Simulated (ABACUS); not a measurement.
# Single-point calculation at one volume of an equation of state of Mo (part 2 of 2)

Continued. System: Mo (Im-3m, 1 atom in the cell). Method: Kohn-Sham DFT of a periodic cell, PBE, PseudoDojo NC SR 0.4.1 PBE standard, no spin polarisation (ABACUS 3.10.1); cutoff 1360.57 eV, 12×12×12 k-mesh, fermi-dirac of 0.05 eV. The structure derives from a Materials Project entry. It belongs to a series of runs on one base structure; here: volume scaled by 1.0. The settings are looser than a standard set-up, so the numbers are not reference values.

Geometry of the input (Å; fractional positions):
```
-1.5838  1.5838  1.5838
1.5838  -1.5838  1.5838
1.5838  1.5838  -1.5838
Mo 0.0000  0.0000  0.0000
```

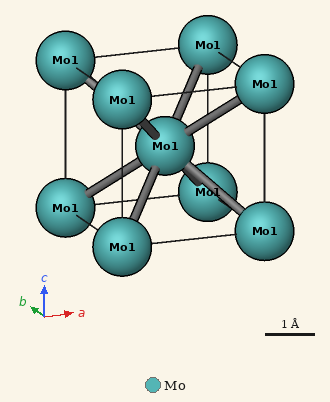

Figure 1. The input geometry (ball-and-stick view of the cell 2 times as large as that of the calculation, set on its symmetry axes, seen slightly off an axis; atoms are numbered from 1 in the order of the input).

**The program's output, continued**
```
 SETUP EXTENDED REAL SPACE GRID FOR GRID INTEGRATION
                          real space grid = [ 36, 36, 36 ]
                 big cell numbers in grid = [ 12, 12, 12 ]
             meshcell numbers in big cell = [ 3, 3, 3 ]
                        extended fft grid = [ 20, 20, 20 ]
                dimension of extened grid = [ 53, 53, 53 ]
                            UnitCellTotal = 125
              Atom number in sub-FFT-grid = 1
    Local orbitals number in sub-FFT-grid = 10
                                ParaV.nnr = 3725
                                 init_chg = atomic

 LCAO ALGORITHM --------------- ION=   1  ELEC=   1--------------------------------

 Density error is 0.041533037571
----------------------------------------------------------
     Energy           Rydberg                 eV
----------------------------------------------------------
 E_KohnSham     -140.4781637103      -1911.3034710363
 E_Harris       -141.3172252290      -1922.7194886633
 E_Fermi        1.6492129960         22.4386939611
----------------------------------------------------------

 LCAO ALGORITHM --------------- ION=   1  ELEC=   2--------------------------------

 Density error is 0.0130193457769
----------------------------------------------------------
     Energy           Rydberg                 eV
----------------------------------------------------------
 E_KohnSham     -140.4776801171      -1911.2968914144
 E_Harris       -140.7332646567      -1914.7742974725
 E_Fermi        1.6171939073         22.0030519105
----------------------------------------------------------

 LCAO ALGORITHM --------------- ION=   1  ELEC=   3--------------------------------

 Density error is 0.000324063439863
----------------------------------------------------------
     Energy           Rydberg                 eV
----------------------------------------------------------
 E_KohnSham     -140.4777757983      -1911.2981932230
 E_Harris       -140.4757753688      -1911.2709759832
 E_Fermi        1.6031392909         21.8118290440
----------------------------------------------------------

 LCAO ALGORITHM --------------- ION=   1  ELEC=   4--------------------------------

 Density error is 2.08774744255e-05
----------------------------------------------------------
     Energy           Rydberg                 eV
----------------------------------------------------------
 E_KohnSham     -140.4777758091      -1911.2981933708
 E_Harris       -140.4781839798      -1911.3037468171
 E_Fermi        1.6032917101         21.8139028137
----------------------------------------------------------

 LCAO ALGORITHM --------------- ION=   1  ELEC=   5--------------------------------

 Density error is 1.01960980061e-06
----------------------------------------------------------
     Energy           Rydberg                 eV
----------------------------------------------------------
 E_KohnSham     -140.4777758094      -1911.2981933741
 E_Harris       -140.4777652238      -1911.2980493498
 E_Fermi        1.6032682607         21.8135837674
----------------------------------------------------------

 LCAO ALGORITHM --------------- ION=   1  ELEC=   6--------------------------------

 Density error is 1.79593899686e-08
----------------------------------------------------------
     Energy           Rydberg                 eV
----------------------------------------------------------
 E_KohnSham     -140.4777758096      -1911.2981933777
 E_KS(sigma->0) -140.4775212403      -1911.2947297843
 E_Harris       -140.4777755041      -1911.2981892207
 E_band         -3.4652297565        -47.1468695673
 E_one_elec     -19.2481170622       -261.8840678170
 E_Hartree      18.6582362119        253.8583271119
 E_xc           -20.7263347083       -281.9962506875
 E_Ewald        -119.1610511124      -1621.2692747982
 E_entropy(-TS) -0.0005091387        -0.0069271868
 E_descf        0.0000000000         0.0000000000
 E_exx          0.0000000000         0.0000000000
 E_Fermi        1.6032688591         21.8135919098
----------------------------------------------------------

 charge density convergence is achieved
 final etot is -1911.2981934 eV
 EFERMI = 21.81359191 eV

 STATE ENERGY(eV) AND OCCUPATIONS    NSPIN == 1
 1/72 kpoint (Cartesian) = 0.0000 0.0000 0.0000 (470 pws)
       1       -39.4332     0.00115741
       2       -12.7991     0.00115741
       3       -12.7991     0.00115741
       4       -12.7991     0.00115741
       5        14.0569     0.00115741
       6        20.1144     0.00115741
       7        20.1144     0.00115741
       8        20.1144     0.00115741
       9        23.1544    2.61603e-15
      10        23.1544    2.61603e-15

 2/72 kpoint (Cartesian) = 0.026308 -0.026308 0.0000 (464 pws)
       1       -39.4163      0.0138889
       2       -12.8990      0.0138889
       3       -12.8297      0.0138889
       4       -12.7998      0.0138889
       5        14.3436      0.0138889
       6        19.9438      0.0138889
       7        20.0864      0.0138889
       8        20.4160      0.0138889
       9        22.9440    2.10716e-12
      10        23.1719    2.21116e-14

 3/72 kpoint (Cartesian) = 0.052616 -0.052616 0.0000 (462 pws)
       1       -39.3697      0.0138889
       2       -13.1664      0.0138889
       3       -12.9124      0.0138889
       4       -12.8018      0.0138889
       5        15.1063      0.0138889
       6        19.5048      0.0138889
       7        19.9415      0.0138889
       8        21.2953      0.0138885
       9        22.6339    1.04105e-09
      10        23.2376    5.94570e-15

 4/72 kpoint (Cartesian) = 0.078924 -0.078924 0.0000 (464 pws)
       1       -39.3054      0.0138889
       2       -13.5196      0.0138889
       3       -13.0232      0.0138889
       4       -12.8047      0.0138889
       5        15.9731      0.0138889
       6        18.9610      0.0138889
       7        19.9235      0.0138889
       8        22.6578    6.45073e-10
       9        22.6673    5.33476e-10
      10        23.3712    4.10574e-16

 5/72 kpoint (Cartesian) = 0.10523 -0.10523 0.0000 (460 pws)
       1       -39.2404      0.0138889
       2       -13.8593      0.0138889
       3       -13.1313      0.0138889
       4       -12.8076      0.0138889
       5        16.2890      0.0138889
       6        18.4713      0.0138889
       7        21.1414      0.0138889
       8        23.0073    5.94742e-13
       9        23.5593    9.53300e-18
      10        24.2741    5.89926e-24

 6/72 kpoint (Cartesian) = 0.13154 -0.13154 0.0000 (463 pws)
       1       -39.1924      0.0138889
       2       -14.0953      0.0138889
       3       -13.2086      0.0138889
       4       -12.8097      0.0138889
       5        16.1293      0.0138889
       6        18.1416      0.0138889
       7        23.0268    4.02990e-13
       8        23.7348    2.85454e-19
       9        25.6820    3.48354e-36
      10        25.7788    5.02813e-37

[... levels at 66 further k points ...]

 correction force for each atom along direction 1 is -2.07935e-14
 correction force for each atom along direction 2 is -2.21939e-14
 correction force for each atom along direction 3 is 4.76398e-14
------------------------------------------------------------------------------------------
 TOTAL-FORCE (eV/Angstrom)
------------------------------------------------------------------------------------------
                       Mo1         0.0000000000         0.0000000000         0.0000000000
------------------------------------------------------------------------------------------

----------------------------------------------------------------
 TOTAL-STRESS (KBAR)
----------------------------------------------------------------
       -27.1228802556         0.0000000000         0.0000000000
         0.0000000000       -27.1228802556        -0.0000000000
        -0.0000000000        -0.0000000000       -27.1228802556
----------------------------------------------------------------
 TOTAL-PRESSURE: -27.122880 KBAR

 --------------------------------------------
 !FINAL_ETOT_IS -1911.2981933777023187 eV
 --------------------------------------------
```

**Standard output**
```
ABACUS v3.10.1

               Atomic-orbital Based Ab-initio Computation at UStc

%%%%%%%%%%%%%%%%%%%%%%%%%%%%%%%%%%%%%%%%%%%%%%%%%%%%%%%%%%%%%%%%%%%%%%%%%%%%%%%%%%%%%%%%%%%%%%%%%%%%%%%%%
 Warning: the number of valence electrons in pseudopotential > 6 for Mo: [Kr] 4d5 5s1
 Pseudopotentials with additional electrons can yield (more) accurate outcomes, but may be less efficient.
 If you're confident that your chosen pseudopotential is appropriate, you can safely ignore this warning.
%%%%%%%%%%%%%%%%%%%%%%%%%%%%%%%%%%%%%%%%%%%%%%%%%%%%%%%%%%%%%%%%%%%%%%%%%%%%%%%%%%%%%%%%%%%%%%%%%%%%%%%%%

 UNIFORM GRID DIM        : 36 * 36 * 36
 UNIFORM GRID DIM(BIG)   : 12 * 12 * 12
 ---------------------------------------------------------
 Self-consistent calculations for electrons
 ---------------------------------------------------------
 SPIN    KPOINTS         PROCESSORS  THREADS     NBASE
 1       72              4           4           10
 ---------------------------------------------------------
 Use Systematically Improvable Atomic bases
 ---------------------------------------------------------
 ELEMENT ORBITALS        NBASE       NATOM       XC
 Mo      2s1p1d-7au      10          1
 ---------------------------------------------------------
 Initial plane wave basis and FFT box
 ---------------------------------------------------------
 -------------------------------------------
 SELF-CONSISTENT :
 -------------------------------------------
 START CHARGE      : atomic
 ITER       ETOT/eV          EDIFF/eV         DRHO
 GE1     -1.91130347e+03   0.00000000e+00   4.1533e-02
 GE2     -1.91129689e+03   6.57962192e-03   1.3019e-02
 GE3     -1.91129819e+03  -1.30180859e-03   3.2406e-04
 GE4     -1.91129819e+03  -1.47779813e-07   2.0877e-05
 GE5     -1.91129819e+03  -3.33216973e-09   1.0196e-06
 GE6     -1.91129819e+03  -3.58274951e-09   1.7959e-08
----------------------------------------------------------------
 TOTAL-STRESS (KBAR)
----------------------------------------------------------------
       -27.1228802556         0.0000000000         0.0000000000
         0.0000000000       -27.1228802556        -0.0000000000
        -0.0000000000        -0.0000000000       -27.1228802556
----------------------------------------------------------------
 TOTAL-PRESSURE: -27.122880 KBAR
```

**Results in brief**

- outcome: converged
- space group (tolerance 0.01 Å): Im-3m (229)
- electrons treated: 14
- free energy: −1911.2982 eV
- Fermi energy: 21.814 eV
- gap on the k-point mesh: none (metallic)
- pressure: −2.71 GPa
- largest force (length of the vector): under 0.001 eV/Å
- hardware: 4 threads of Intel Xeon @ 2.50GHz (Skylake/Cascade Lake), 96 GiB of memory available, shared host

**Remarks**

Settings noted for this run: volume scaled by 1.0. The settings depart from the standard set-up of this series, which can bear on the numbers. Points of doubt noted for this run: home made orbitals.
